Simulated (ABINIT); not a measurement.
Run report: NbC, geometry relaxation (part 1 of 2)

- system: NbC (Fm-3m, 2 atoms in the cell)
- method: Kohn-Sham DFT of a periodic cell, PBEsol, spin-orbit coupling, PseudoDojo NC FR PBEsol v0.4 stringent, no spin polarisation (ABINIT 10.8.3)

The structure derives from an entry of the Crystallography Open Database.

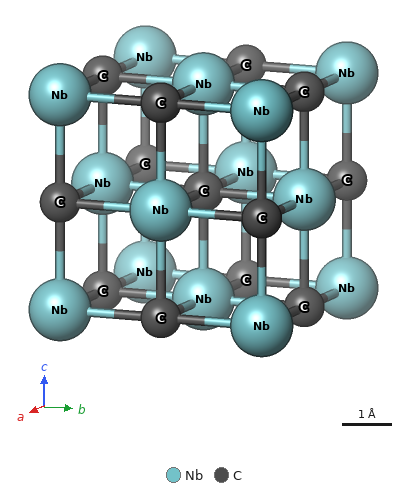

**Figure 1.** The starting structure (ball-and-stick view of the cell 4 times as large as that of the calculation, set on its symmetry axes, seen slightly off an axis).

## Results in brief

| quantity | value |
| --- | --- |
| outcome | converged |
| space group (tolerance 0.01 Å) | Fm-3m (225) |
| electrons treated | 17 |
| free energy | −1857.6294 eV |
| Fermi energy | 15.548 eV |
| gap on the k-point mesh | none (metallic) |
| pressure | 0.00 GPa |
| final volume | 22.10 Å³ |
| largest force (length of the vector) at the end | under 0.001 eV/Å |
| final cell | a = 3.150 Å, b = 3.150 Å, c = 3.150 Å, α = 60.00°, β = 60.00°, γ = 60.00° |
| hardware | 1 thread of Arm Neoverse V1, 24 GiB of memory available, shared host |
| wall time | 3.7 min |
| peak memory | 0.07 GiB |

Points of doubt noted for this run: cutoff too low for stress.

## The input
```
pp_dirpath "./"
pseudos "Nb.upf, C.upf"

acell 3.1601309158 3.1601309158 3.1601309158 Angstrom
rprim
     0.0000000000     0.7071067812     0.7071067812
     0.7071067812     0.0000000000     0.7071067812
     0.7071067812     0.7071067812     0.0000000000
ntypat 2
znucl 41 6
natom 2
typat 1 2
chkprim 0
chksymtnons 0
tolsym 1.0e-6
xred
            0.0            0.0            0.0
            1/2            1/2            1/2

ecut 655.794409 eV
ecutsm 0.5

kptopt 1
ngkpt 8 8 8
nshiftk 1
shiftk 0.0 0.0 0.0

ixc -116133

nband 26
occopt 3
tsmear 0.00183747

nspinor 2
nspden 1
so_psp 2*1

nstep 80
tolvrs 1.0e-12

iomode 3
prteig 0
prtebands 0
prtwf 0
prtden 0

ionmov 2
optcell 2
ntime 50
tolmxf 2.0e-5
dilatmx 1.08
```

Launched with:
```bash
abinit run.abi > log 2>&1
```

## Output
```
.Version 10.8.3 of ABINIT
 Symmetries : space group Fm -3 m (#225); Bravais cF (face-center cubic)
================================================================================
 Values of the parameters that define the memory need of the present run
     intxc =       0    ionmov =       2      iscf =       7    lmnmax =      15
     lnmax =      15     mgfft =      30  mpssoang =       5    mqgrid =    3001
     natom =       2  nloc_mem =       1    nspden =       1   nspinor =       2
    nsppol =       1      nsym =      48    n1xccc =    2501    ntypat =       2
    occopt =       3   xclevel =       2
       mpw =        1090          nfft =       27000          nkpt =          29
================================================================================
================================================================================

--------------------------------------------------------------------------------
------------- Echo of variables that govern the present computation ------------
--------------------------------------------------------------------------------
 -outvars: echo values of preprocessed input variables --------
            acell      5.9717819529E+00  5.9717819529E+00  5.9717819529E+00 Bohr
              amu      9.29063800E+01  1.20110000E+01
          chkprim           0
      chksymtnons           0
          dilatmx      1.08000000E+00
             ecut      2.41000000E+01 Hartree
           ecutsm      5.00000000E-01 Hartree
           ionmov           2
              ixc     -116133
         kptrlatt        8    0    0      0    8    0      0    0    8
          kptrlen      4.77742556E+01
            natom           2
            nband          26
            ngfft          30      30      30
             nkpt          29
          nspinor           2
            nstep          80
             nsym          48
            ntime          50
           ntypat           2
           occopt           3
          optcell           2
           prtden           0
        prtebands           0
           prteig           0
            prtwf           0
            rprim      0.0000000000E+00  7.0710678120E-01  7.0710678120E-01
                       7.0710678120E-01  0.0000000000E+00  7.0710678120E-01
                       7.0710678120E-01  7.0710678120E-01  0.0000000000E+00
          spgroup         225
           tolmxf      2.00000000E-05
           tolsym      1.00000000E-06
           tolvrs      1.00000000E-12
           tsmear      1.83747000E-03 Hartree
            typat      1  2
           xangst      0.0000000000E+00  0.0000000000E+00  0.0000000000E+00
                       2.2345500000E+00  2.2345500000E+00  2.2345500000E+00
            xcart      0.0000000000E+00  0.0000000000E+00  0.0000000000E+00
                       4.2226875147E+00  4.2226875147E+00  4.2226875147E+00
             xred      0.0000000000E+00  0.0000000000E+00  0.0000000000E+00
                       5.0000000000E-01  5.0000000000E-01  5.0000000000E-01
            znucl       41.00000    6.00000

================================================================================

 chkinp: Checking input parameters for consistency.

================================================================================
== DATASET  1 ==================================================================

--- !DatasetInfo
iteration_state: {dtset: 1, }
dimensions: {natom: 2, nkpt: 29, mband: 26, nsppol: 1, nspinor: 2, nspden: 1, mpw: 1090, }
cutoff_energies: {ecut:  24.1, pawecutdg:  -1.0, }
electrons: {nelect:   1.70000000E+01, charge:   0.00000000E+00, occopt:   3.00000000E+00, tsmear:   1.83747000E-03, }
meta: {optdriver: 0, ionmov: 2, optcell: 2, iscf: 7, paral_kgb: 0, }
...

 Real(R)+Recip(G) space primitive vectors, cartesian coordinates (Bohr,Bohr^-1):
 R(1)=  0.0000000  4.2226875  4.2226875  G(1)= -0.1184080  0.1184080  0.1184080
 R(2)=  4.2226875  0.0000000  4.2226875  G(2)=  0.1184080 -0.1184080  0.1184080
 R(3)=  4.2226875  4.2226875  0.0000000  G(3)=  0.1184080  0.1184080 -0.1184080
 Unit cell volume ucvol=  1.5059024E+02 bohr^3
 Angles (23,13,12)=  6.00000000E+01  6.00000000E+01  6.00000000E+01 degrees

 getcut: wavevector=  0.0000  0.0000  0.0000  ngfft=  30  30  30
         ecut(hartree)=     28.110   => boxcut(ratio)=   2.10718

--- Pseudopotential description ------------------------------------------------
- pspini: atom type   1  psp file is ./Nb.upf
  41.00000  13.00000  180509                  znucl, zion, pspdat
12 -116133 2 -1 1660                          pspcod,pspxc,lmax,lloc,mmax
     nproj     2     3     3     0
     spin-orbit psp
        nprojso     4     3     0

- pspini: atom type   2  psp file is ./C.upf
   6.00000   4.00000  180509                  znucl, zion, pspdat
12 -116133 1 -1 1248                          pspcod,pspxc,lmax,lloc,mmax
     nproj     2     2     0     0
     spin-orbit psp
        nprojso     3     0     0

   3.40484492E+02                                ecore*ucvol(ha*bohr**3)
--------------------------------------------------------------------------------

================================================================================

=== [ionmov= 2] Broyden-Fletcher-Goldfarb-Shanno method (forces)
================================================================================

--- Iteration: ( 1/50) Internal Cycle: (1/1)
--------------------------------------------------------------------------------

---SELF-CONSISTENT-FIELD CONVERGENCE--------------------------------------------

--- !BeginCycle
iteration_state: {dtset: 1, itime: 1, icycle: 1, }
solver: {iscf: 7, nstep: 80, nline: 4, wfoptalg: 0, }
tolerances: {tolvrs: 1.00E-12, }
...

     iter   Etot(hartree)      deltaE(h)  residm     vres2
 ETOT  1  -67.950091192100    -6.795E+01 1.495E-01 9.873E+02
 ETOT  2  -67.670644916206     2.794E-01 4.174E-02 1.873E+03
 ETOT  3  -68.264871454785    -5.942E-01 1.197E-02 5.212E+00
 ETOT  4  -68.265954914592    -1.083E-03 7.612E-03 2.456E+00
 ETOT  5  -68.265331430554     6.235E-04 5.320E-03 3.794E+00
 ETOT  6  -68.266250074397    -9.186E-04 2.832E-04 8.628E-01
 ETOT  7  -68.266541247648    -2.912E-04 1.846E-04 1.219E-02
 ETOT  8  -68.266545334784    -4.087E-06 1.407E-04 3.234E-04
 ETOT  9  -68.266545442867    -1.081E-07 2.668E-04 1.475E-06
 ETOT 10  -68.266545443386    -5.189E-10 2.315E-04 1.584E-08
 ETOT 11  -68.266545443391    -5.087E-12 3.380E-04 1.376E-11
 ETOT 12  -68.266545443391     8.527E-14 2.600E-04 3.560E-14

 At SCF step   12       vres2   =  3.56E-14 < tolvrs=  1.00E-12 =>converged.

 Cartesian components of stress tensor (hartree/bohr^3)
  sigma(1 1)=  1.04168362E-04  sigma(3 2)=  0.00000000E+00
  sigma(2 2)=  1.04168362E-04  sigma(3 1)=  0.00000000E+00
  sigma(3 3)=  1.04168362E-04  sigma(2 1)=  0.00000000E+00

--- !ResultsGS
iteration_state: {dtset: 1, itime: 1, icycle: 1, }
comment   : Summary of ground state results
lattice_vectors:
- [  0.0000000,   4.2226875,   4.2226875, ]
- [  4.2226875,   0.0000000,   4.2226875, ]
- [  4.2226875,   4.2226875,   0.0000000, ]
lattice_lengths: [   5.97178,    5.97178,    5.97178, ]
lattice_angles: [ 60.000,  60.000,  60.000, ] # degrees, (23, 13, 12)
lattice_volume:   1.5059024E+02
convergence: {deltae:  8.527E-14, res2:  3.560E-14, residm:  2.600E-04, diffor: null, }
etotal    :  -6.82665454E+01
entropy   :   0.00000000E+00
fermie    :   5.65148486E-01
cartesian_stress_tensor: # hartree/bohr^3
- [  1.04168362E-04,   0.00000000E+00,   0.00000000E+00, ]
- [  0.00000000E+00,   1.04168362E-04,   0.00000000E+00, ]
- [  0.00000000E+00,   0.00000000E+00,   1.04168362E-04, ]
pressure_GPa:  -3.0647E+00
xred      :
- [  0.0000E+00,   0.0000E+00,   0.0000E+00, Nb]
- [  5.0000E-01,   5.0000E-01,   5.0000E-01,  C]
cartesian_forces: # hartree/bohr
- [ -0.00000000E+00,  -0.00000000E+00,  -0.00000000E+00, ]
- [ -0.00000000E+00,  -0.00000000E+00,  -0.00000000E+00, ]
force_length_stats: {min:   0.00000000E+00, max:   0.00000000E+00, mean:   0.00000000E+00, }
...

 Integrated electronic density in atomic spheres:
 ------------------------------------------------
 Atom  Sphere_radius  Integrated_density
    1        2.00000          9.37812528
    2        2.00000          3.96494635

---OUTPUT-----------------------------------------------------------------------

 Cartesian coordinates (xcart) [bohr]
  0.00000000000000E+00  0.00000000000000E+00  0.00000000000000E+00
  4.22268751472650E+00  4.22268751472650E+00  4.22268751472650E+00
 Reduced coordinates (xred)
  0.00000000000000E+00  0.00000000000000E+00  0.00000000000000E+00
  5.00000000000000E-01  5.00000000000000E-01  5.00000000000000E-01
 Cartesian forces (fcart) [Ha/bohr]; max,rms= 0.00000E+00 0.00000E+00 (free atoms)
 -0.00000000000000E+00 -0.00000000000000E+00 -0.00000000000000E+00
 -0.00000000000000E+00 -0.00000000000000E+00 -0.00000000000000E+00
 Gradient of E wrt nuclear positions in reduced coordinates (gred)
  0.00000000000000E+00  0.00000000000000E+00  0.00000000000000E+00
  0.00000000000000E+00  0.00000000000000E+00  0.00000000000000E+00
 Scale of Primitive Cell (acell) [bohr]
  5.97178195287615E+00  5.97178195287615E+00  5.97178195287615E+00
 Real space primitive translations (rprimd) [bohr]
  0.00000000000000E+00  4.22268751472650E+00  4.22268751472650E+00
  4.22268751472650E+00  0.00000000000000E+00  4.22268751472650E+00
  4.22268751472650E+00  4.22268751472650E+00  0.00000000000000E+00
 Unitary Cell Volume (ucvol) [Bohr^3]=  1.50590240942015E+02
 Angles (23,13,12)= [degrees]
  6.00000000000000E+01  6.00000000000000E+01  6.00000000000000E+01
 Lengths [Bohr]
  5.97178195298976E+00  5.97178195298976E+00  5.97178195298976E+00
 Stress tensor in cartesian coordinates (strten) [Ha/bohr^3]
  1.04168361917626E-04  0.00000000000000E+00  0.00000000000000E+00
  0.00000000000000E+00  1.04168361917631E-04  0.00000000000000E+00
  0.00000000000000E+00  0.00000000000000E+00  1.04168361917624E-04
 Total energy (etotal) [Ha]= -6.82665454433906E+01

--- Iteration: ( 2/50) Internal Cycle: (1/1)
--------------------------------------------------------------------------------

---SELF-CONSISTENT-FIELD CONVERGENCE--------------------------------------------

--- !BeginCycle
iteration_state: {dtset: 1, itime: 2, icycle: 1, }
solver: {iscf: 7, nstep: 80, nline: 4, wfoptalg: 0, }
tolerances: {tolvrs: 1.00E-12, }
...

     iter   Etot(hartree)      deltaE(h)  residm     vres2
 ETOT  1  -68.266189054835    -6.827E+01 6.691E-03 1.643E+00
 ETOT  2  -68.266000180298     1.889E-04 1.242E-03 2.003E+00
 ETOT  3  -68.266605874877    -6.057E-04 4.896E-03 4.339E-02
 ETOT  4  -68.266620327206    -1.445E-05 1.392E-03 1.313E-04
 ETOT  5  -68.266620362955    -3.575E-08 3.624E-03 3.122E-07
 ETOT  6  -68.266620363003    -4.796E-11 4.460E-04 2.883E-09
 ETOT  7  -68.266620363004    -1.279E-12 9.333E-04 5.032E-12
 ETOT  8  -68.266620363003     7.532E-13 3.181E-04 1.240E-14

 At SCF step    8       vres2   =  1.24E-14 < tolvrs=  1.00E-12 =>converged.

 Cartesian components of stress tensor (hartree/bohr^3)
  sigma(1 1)=  1.70899072E-06  sigma(3 2)=  0.00000000E+00
  sigma(2 2)=  1.70899072E-06  sigma(3 1)=  0.00000000E+00
  sigma(3 3)=  1.70899072E-06  sigma(2 1)=  0.00000000E+00

--- !ResultsGS
iteration_state: {dtset: 1, itime: 2, icycle: 1, }
comment   : Summary of ground state results
lattice_vectors:
- [  0.0000000,   4.2094914,   4.2094914, ]
- [  4.2094914,   0.0000000,   4.2094914, ]
- [  4.2094914,   4.2094914,   0.0000000, ]
lattice_lengths: [   5.95312,    5.95312,    5.95312, ]
lattice_angles: [ 60.000,  60.000,  60.000, ] # degrees, (23, 13, 12)
lattice_volume:   1.4918284E+02
convergence: {deltae:  7.532E-13, res2:  1.240E-14, residm:  3.181E-04, diffor: null, }
etotal    :  -6.82666204E+01
entropy   :   0.00000000E+00
fermie    :   5.71324772E-01
cartesian_stress_tensor: # hartree/bohr^3
- [  1.70899072E-06,   0.00000000E+00,   0.00000000E+00, ]
- [  0.00000000E+00,   1.70899072E-06,   0.00000000E+00, ]
- [  0.00000000E+00,   0.00000000E+00,   1.70899072E-06, ]
pressure_GPa:  -5.0280E-02
xred      :
- [  0.0000E+00,   0.0000E+00,   0.0000E+00, Nb]
- [  5.0000E-01,   5.0000E-01,   5.0000E-01,  C]
cartesian_forces: # hartree/bohr
- [ -0.00000000E+00,  -0.00000000E+00,  -0.00000000E+00, ]
- [ -0.00000000E+00,  -0.00000000E+00,  -0.00000000E+00, ]
force_length_stats: {min:   0.00000000E+00, max:   0.00000000E+00, mean:   0.00000000E+00, }
...

 Integrated electronic density in atomic spheres:
 ------------------------------------------------
 Atom  Sphere_radius  Integrated_density
    1        2.00000          9.39173510
    2        2.00000          3.98666507

---OUTPUT-----------------------------------------------------------------------
```
